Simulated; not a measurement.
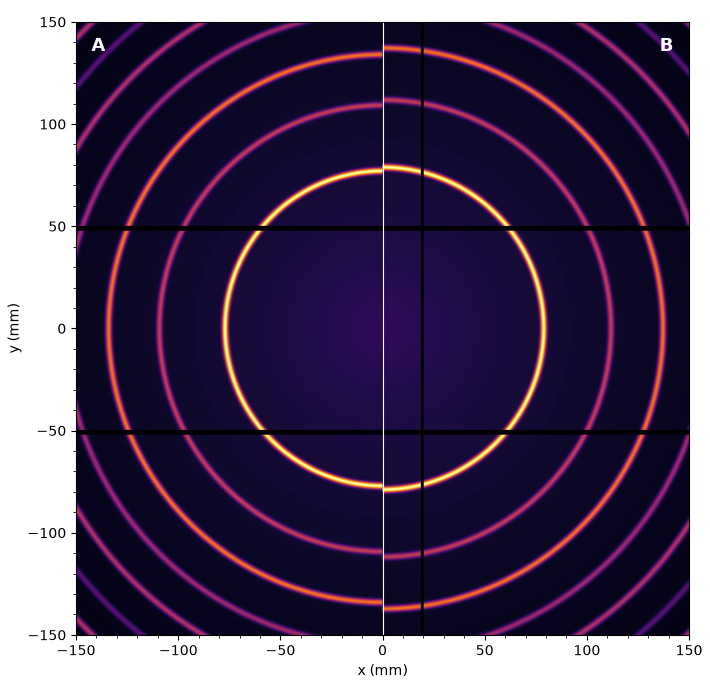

Simulated X-ray powder rings on a flat area detector normal to the beam: λ = 0.1665 Å, sample-to-detector distance 1040 mm, axes in mm from the beam centre, for a fine-grained powder without texture. Kinematic intensities with B = 0.8 Å² for all atoms, without absorption; brightness goes as intensity to the power 0.4, clipped at the top. Reflections closer than the ring width show as one ring. The left and right halves show two different samples, each scaled to its strongest ring.

Both are W in Im-3m, with cells of different size. Origins: A, coordinates from a relaxation with DFT, PAW plane waves, pbe; B, the geometry relaxed (final pressure about 20 GPa) with DFT, PAW plane waves, r2scan.

Which half has the larger cell, and by how much?

Answer. Half A: the volume of B is 6.7 % smaller than that of A, and a larger cell draws the rings inwards on average.
A: a = 3.184 Å, b = 3.184 Å, c = 3.184 Å, α = 90.00°, β = 90.00°, γ = 90.00°; 110 at 77.1 mm (d = 2.25 Å), 200 at 109.2 mm (d = 1.592 Å), 211 at 134.0 mm (d = 1.300 Å).
B: a = 3.111 Å, b = 3.111 Å, c = 3.111 Å, α = 90.00°, β = 90.00°, γ = 90.00°; 110 at 78.9 mm (d = 2.20 Å), 200 at 111.8 mm (d = 1.555 Å), 211 at 137.2 mm (d = 1.270 Å).

Timing: of two timed runs behind this, the shorter took 11 s of wall time and the longer 14 s, on 2 threads of Arm Neoverse V2 (where recorded). Launch command of the longer: `dft run input.yaml --threads 2 --pin off --max-ram 3584MiB --backend cpu --events-out ev --progress --plain --runs-dir out`. Some hosts were shared with other jobs. The program was a development build.
